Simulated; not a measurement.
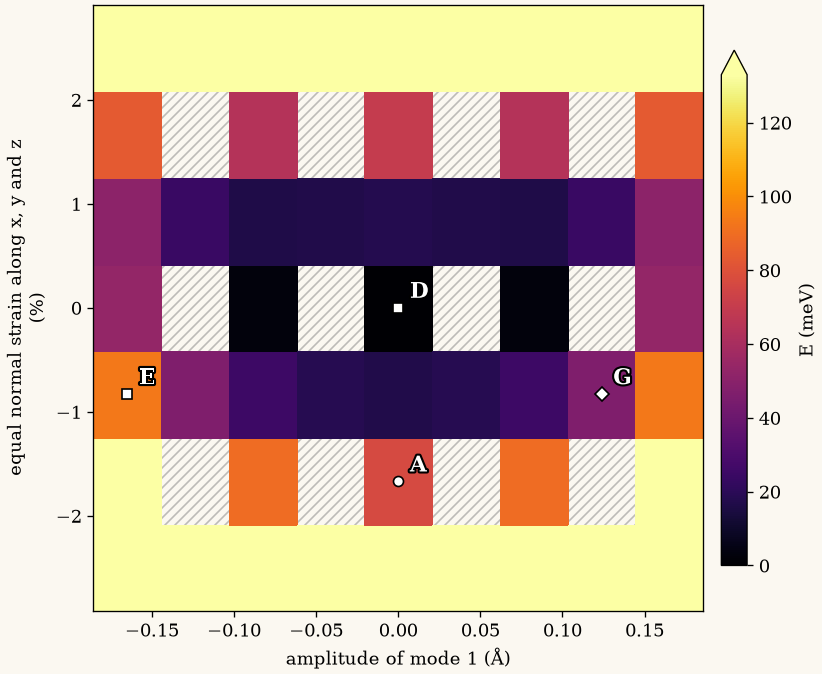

SrZrN₂ (R-3m, No. 166; 4 atoms in the cell). 
- The energy is mapped over a normal mode and a strain (zone-centre modes of the 4-atom cell of this scan) (x along [1 0 0], y along [1 2 0], z along [0 0 1] of the conventional cell).
- Coordinates scanned: (1) amplitude of mode 1 (45i cm⁻¹), largest displacement in the unstrained cell; (2) equal normal strain along x, y and z.
- Nothing is relaxed (the pattern is fixed in fractional coordinates).
- Grid: 9 × 7 points; 29 points were computed and 22 follow by symmetry. At 12 points there is no value.
- Points are written as (first, second).
- Energies: meV per cell, counted from the lowest grid point.
- The cutoff or the k-mesh is coarse on purpose, so the values aren't converged.
- Method: DFT PBEsol, scalar-relativistic, plane waves, PAW. Settings: cutoff 280 eV, k-mesh 12×12×12, gaussian smearing 0.03 eV, no spin polarisation.

Drawn: one coloured cell a grid point, one colour for all values above the top of the scale, hatched blanks where no value was computed, lettered points.

Rank the lettered points by energy, lowest first.

Answer. D (0 meV), G (46 meV), A (76 meV), E (93 meV).

Run time: the run behind this (4 atoms in its input) needed 9.3 min on one thread of Intel Xeon Platinum 8488C (Sapphire Rapids). Launch command: `dft run input.yaml --threads 1 --pin off --max-ram 2048MiB --backend cpu --events-out ev --progress --plain --runs-dir out`. The host was shared with other jobs. The program was a development build.
